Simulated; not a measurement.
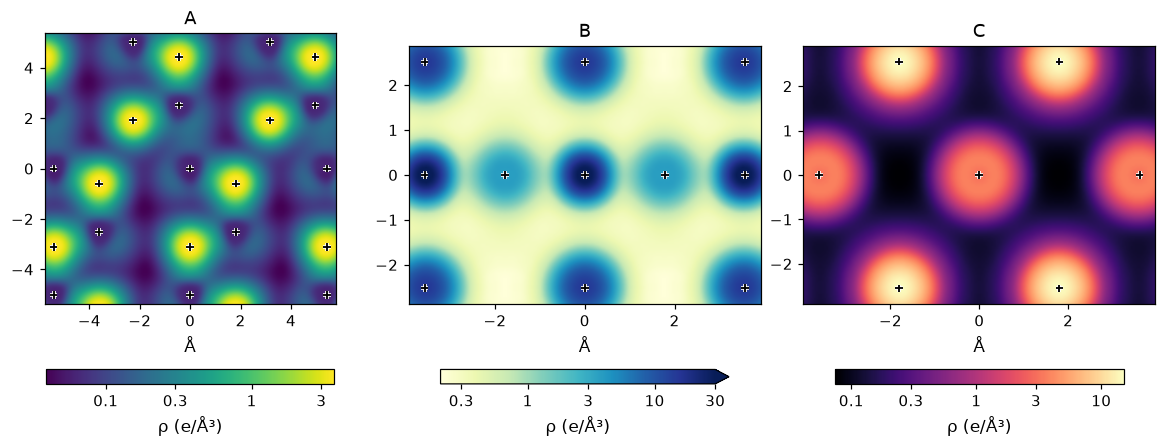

The valence charge density (pseudo) of 3 systems, each on a plane through atoms (crosses mark nuclei in the plane).

Method: DFT PBE, scalar-relativistic, plane waves, PAW.

System 1: Fe3RhN, the (011) plane of the conventional cell. Space group Pm-3m; a cell that goes back to a database of computed crystals (as listed there, or changed since), not necessarily the ambient phase; computed pressure about 59 GPa in this cell; spin-polarised.

```
Fe Rh N
1.0
     3.56422    0.00000    0.00000
     0.00000    3.56422    0.00000
     0.00000    0.00000    3.56422
Fe Rh N
3 1 1
Direct
  0.00000 0.50000 0.50000
  0.50000 0.50000 0.00000
  0.50000 0.00000 0.50000
  0.00000 0.00000 0.00000
  0.50000 0.50000 0.50000
```

System 2: AlN, the (010) plane of the conventional cell. Space group Cm; not relaxed (largest force 1.8 eV/Å).

System 3: YAu, the (11̄0) plane of the conventional cell. Space group Pm-3m.

```
Y Au
1.0
     3.60833    0.00000    0.00000
     0.00000    3.60833    0.00000
     0.00000    0.00000    3.60833
Y Au
1 1
Direct
  0.50000 0.50000 0.50000
  0.00000 0.00000 0.00000
```

> Match each panel to its system.

Panel A is system 2, AlN: the plane holds Al and N. Al–N (1.90 Å): ρ at the midpoint is about 0.68 e/Å³. Panel B is system 1, Fe3RhN: the plane holds Fe, Rh and N. Fe–N (1.78 Å): ρ is about 1 e/Å³ halfway. Panel C is system 3, YAu: the plane holds Y and Au. Y–Au (3.12 Å): the density is about 0.19 e/Å³ at the midpoint.

Wall time of the runs: PBE cell relaxation (2 atoms), 5.6 s on 2 threads; PBE single point (2 runs, 5 to 8 atoms), 3.1 to 22 s each on 1 to 2 threads. They ran on various AMD EPYC and Intel Xeon processors. Launch command of the longest: `dft run input.yaml --threads 1 --pin off --max-ram 2560MiB --backend cpu --events-out ev --progress --plain --runs-dir out`. Each time covers all that its run computed. The hosts were shared with other jobs. The program was a development build.
